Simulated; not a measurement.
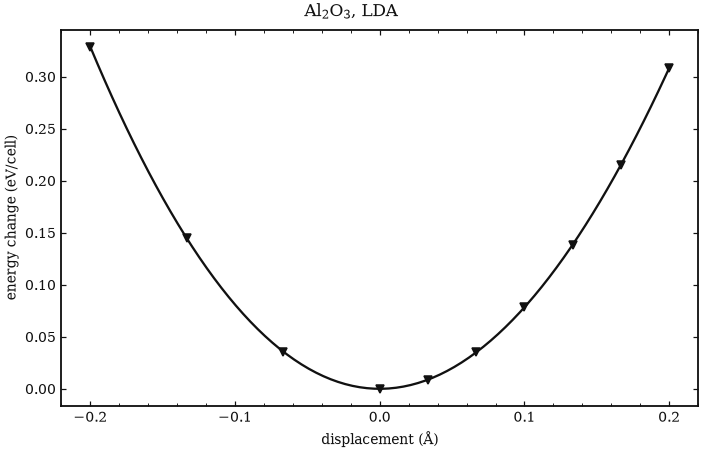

Caption: Energy change against displacement for Al₂O₃, space group R-3 (No. 148).

The energy rises on both sides of the starting structure, which is therefore the lowest of these points. The energy change is 0.3287 eV/cell at displacement −0.2000 Å and 0.3083 eV/cell at 0.2000 Å; the lowest computed point is at displacement 0.0000 Å (0.0000 eV/cell). The harmonic force constant k (E = k x²/2 near the start) is 15.9 eV/Å².

Method: one atom of a crystal moved along a line, all else fixed, by plane-wave density functional theory with PAW datasets, free energies less that of the undisturbed cell; scalar-relativistic. Level: LDA, no spin polarisation.

wave cutoff 420 eV; k mesh 6×6×6; occupations Gaussian; smearing width 0.05 eV; k shift (0, 0, 0) (mesh steps); start relaxed; moved atom 5; direction (0, 0, 1) (Cartesian unit vector).

Structure:
```yaml
crystal:
  lattice:
    - [2.38566, 1.37736, 4.43090]
    - [-2.38566, 1.37736, 4.43090]
    - [0.00000, -2.75473, 4.43090]
  atoms:
    - { symbol: Al, position: [0.00000, 0.00000, 0.00000] }
    - { symbol: Al, position: [0.50000, 0.50000, 0.50000] }
    - { symbol: Al, position: [0.69367, 0.69367, 0.69367] }
    - { symbol: Al, position: [0.30633, 0.30633, 0.30633] }
    - { symbol: O, position: [0.39552, 0.10868, 0.72085] }
    - { symbol: O, position: [0.89132, 0.27915, 0.60448] }
    - { symbol: O, position: [0.27915, 0.60448, 0.89132] }
    - { symbol: O, position: [0.72085, 0.39552, 0.10868] }
    - { symbol: O, position: [0.10868, 0.72085, 0.39552] }
    - { symbol: O, position: [0.60448, 0.89132, 0.27915] }
```

Cost: 10 of the runs behind this (LDA single point; inputs of 10 atoms) took 2.8 to 13 s of wall time each (median 13 s), on 2 threads of AMD EPYC 7R43 (Zen 3) or virtual AMD Turin (Zen 5). Launch command: `dft run input.yaml --threads 2 --pin off --max-ram 5120MiB --backend cpu --events-out ev --progress --plain --runs-dir out`. The hosts were shared, and the program was a development build.
